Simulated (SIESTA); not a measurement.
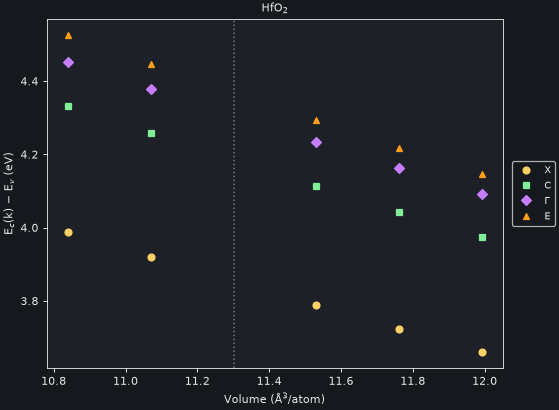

Lowest conduction level at each named k point, counted from the valence-band top at Γ. In reduced coordinates of the cell that was run, X is (−0.5, 0, 0), C is (−0.5, 0, 0.5) and E is (−0.5, 0.5, 0.5). One run is left out (dotted line).

System: monoclinic HfO2, space group P2_1/c (No. 14), 12 atoms in the cell. The cell is scaled at fixed shape and fractional positions. At 11.53 Å³/atom, a = 5.12 Å, b = 5.19 Å, c = 5.28 Å, α = 90.00°, β = 99.35°, γ = 90.00°. Computed with SIESTA 5.4.2: LDA, PseudoDojo 0.4 standard (LDA files), no spin polarisation, no spin-orbit coupling, 4×4×4 k mesh, Fermi-Dirac smearing of 0.05 eV.

```
       volume  X (eV)  C (eV)  Γ (eV)  E (eV)
10.84 Å³/atom    3.99    4.33    4.45    4.52
11.07 Å³/atom    3.92    4.26    4.38    4.45
11.53 Å³/atom    3.79    4.11    4.23    4.29
11.76 Å³/atom    3.72    4.04    4.16    4.22
11.99 Å³/atom    3.66    3.97    4.09    4.15
```

### What does the missing run, at 11.30 Å³/atom, give?

Fits through the other points against the logarithm of the volume give 3.85 eV at X, 4.18 eV at C, 4.30 eV at Γ and 4.37 eV at E (straight lines). The run itself gives 3.85, 4.18, 4.30 and 4.37 eV, within 0.01 eV of the estimates.

### Which of these conduction levels is lowest, and does that change?

The lowest is the one at X, over the whole range, so among these points the gap stays indirect.

### What are the deformation potentials dE/d ln V?

Straight lines against ln V have slopes of −3.2 eV at X, −3.6 eV at C, −3.6 eV at Γ and −3.8 eV at E.

The basis of atomic orbitals isn't converged, which shifts gaps and empty levels. Spin-orbit coupling is left out, which matters for Hf. LDA, GGA and most meta-GGA functionals understate gaps.

Cost: 6 timed runs behind this (LDA single point; inputs of 12 atoms) needed 2.6 to 3.1 min of wall time each (median 2.9 min), on one thread of Intel Xeon 6975P-C (Granite Rapids). Launch command of the longest: `siesta HfO2.fdf > HfO2.out 2>&1`. The hosts were shared, so the times are rough.
